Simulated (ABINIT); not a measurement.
## Geometry relaxation, with input and output: AlCo (part 3 of 3)

Continued. System: AlCo (Pm-3m, 2 atoms in the cell). Method: Kohn-Sham DFT of a periodic cell, PBE, JTH PAW PBE v2.0, spin-polarised (ABINIT 10.8.3); cutoff 707.5 eV, 7×7×7 k-mesh, fermi-dirac of 0.05 eV, collinear spins. The structure derives from a Materials Project entry.

Geometry of the input (Å; fractional positions):
```
2.8194  0.0000  0.0000
0.0000  2.8194  0.0000
0.0000  0.0000  2.8194
Co 0.5000  0.5000  0.5000
Al 0.0000  0.0000  0.0000
```

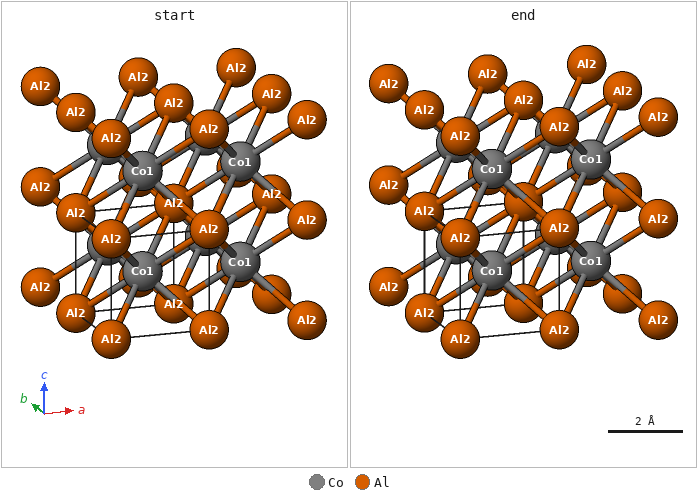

Before (left) and after (right) the relaxation, at one scale (ball-and-stick view of the cell of the calculation, repeated 2 × 2 × 2, seen slightly off an axis). The atoms keep their places relative to the cell (all moves are under 0.005 Å). Cell: a = b = c 2.819 → 2.852 Å (+1.2 %). Volume +3.5 %. Among the contacts that change: Co1–Al2 2.442 → 2.470 Å. The space group stays Pm-3m (No. 221). The energy falls by 8.0 meV per atom in 3 geometry steps. All forces vanish by symmetry, so only the cell relaxes. (Atoms are counted from 1 in the order of the input.)

Key numbers

| quantity | value |
| --- | --- |
| outcome | converged |
| space group (tolerance 0.01 Å) | Pm-3m (221) |
| electrons treated | 20 |
| free energy | −4042.4436 eV |
| Fermi energy | 12.904 eV |
| gap on the k-point mesh | none (metallic) |
| net moment of the cell | 0.00 μB |
| pressure | 0.00 GPa |
| final volume | 23.20 Å³ |
| largest force (length of the vector) at the end | under 0.001 eV/Å |
| final cell | a = 2.852 Å, b = 2.852 Å, c = 2.852 Å, α = 90.00°, β = 90.00°, γ = 90.00° |

Hardware: 4 MPI ranks of Intel Xeon 6975P-C (Granite Rapids). The host was shared with other jobs.
